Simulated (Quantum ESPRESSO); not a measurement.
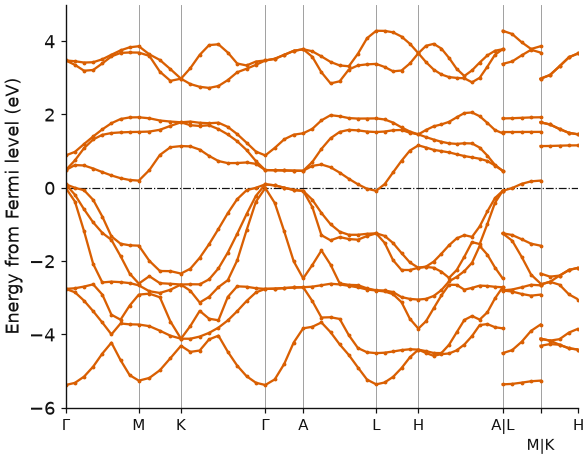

Band structure of CdI2-type TiS₂, space group P-3m1 (No. 164), 3 atoms in the cell (a = 3.412 Å, c = 5.695 Å (hexagonal axes)). Level of theory: PBEsol, GBRV 1.5 PBEsol, no spin polarisation, no spin-orbit coupling, 9×9×5 k mesh, 612 eV cutoff, Fermi-Dirac smearing of 0.05 eV; code Quantum ESPRESSO. Energies are counted from the Fermi level.

A metal: bands cross the Fermi level along this path. The last band that the electron count would fill rises to 0.09 eV above the Fermi level at Γ, leaving holes there, and the next band dips to 0.08 eV below it at L, holding electrons: an overlap of 0.18 eV. At H the nearest levels lie 2.18 eV below and 1.16 eV above the Fermi level.

The bands overlap only a little at an even electron count, and semilocal functionals can close small gaps, so the real material need not be a metal. The cell is at −4 GPa in this functional. Bands are joined in order of energy, so crossings between the computed points show as kinks or gaps.

Run time: the PBEsol band structure behind this (3 atoms in its input) took 39 s (wall time) on 2 MPI ranks of Intel Xeon Platinum 8488C (Sapphire Rapids). The host was shared, so the time is rough. Quantum ESPRESSO was version 7.5.
